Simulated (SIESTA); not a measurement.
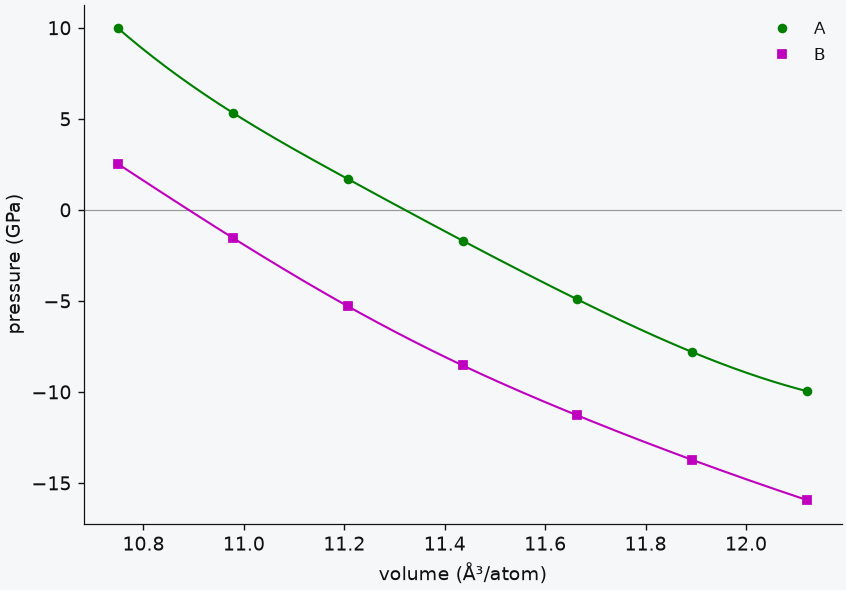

The plot gives the computed pressure against volume, with one curve for each functional, for Cu (space group P6_3/mmc). The labels are replaced by letters. In alphabetical order the cases are: LDA; PBEsol.

How it was computed, with SIESTA 5.4.2: DFT in numerical atomic orbitals with pseudopotentials, no spin polarisation; energies at scaled volumes of the given cell, shape and fractions fixed, counted from the fit's minimum, third-order Birch-Murnaghan fit. All runs: no spin polarisation.

| setting | value |
| --- | --- |
| k mesh | 12×12×7 |
| occupations | Fermi–Dirac |
| smearing width | 0.05 eV |
| potentials | PseudoDojo 0.4 standard, converted to PSML, two zetas on semicore shells |

Question: Which letter stands for which functional?

Answer: A: PBEsol; B: LDA.

Limits of the calculation: mulliken charges mean little with such far-reaching orbitals; short basis over semicore shells; the atomic fractions, and in a volume scan the shape, are frozen while scaling, which makes layered, chain and framework solids too stiff.

Wall times with 2 atoms in the input: PBEsol single point (7 runs), 34 to 41 s each; LDA single point (7 runs), 41 to 49 s each; PBEsol equation of state, 4.3 min; LDA equation of state, 5.1 min. They ran on one thread of Arm Neoverse V1 or Arm Neoverse V2. Each time covers all that its run computed. The hosts were shared, so the times are rough.
